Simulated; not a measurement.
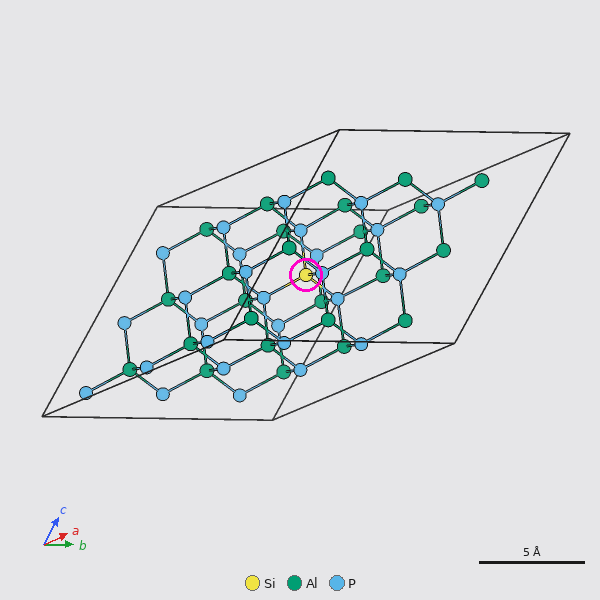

The image is a ball-and-stick drawing of a crystal, viewed from a general direction. The supercell is outlined; an atom on or near a face, edge or corner is repeated at each equivalent position. The host is AlP, in a cell of 54 sites, and the cell carries a charge of +1. A ring marks the defect's site.

> What imperfection does the supercell contain?

Silicon on an aluminium site (a substitutional impurity). It is bonded to four P in a tetrahedral arrangement at about 2.3 Å.

The atoms were relaxed in the host's cell with DFT PBE, scalar-relativistic, plane waves, PAW.

Cost: the PBE relaxation behind this took 17 s of wall time on 4 threads of Intel Xeon Platinum 8488C (Sapphire Rapids). Shared machine; development build.
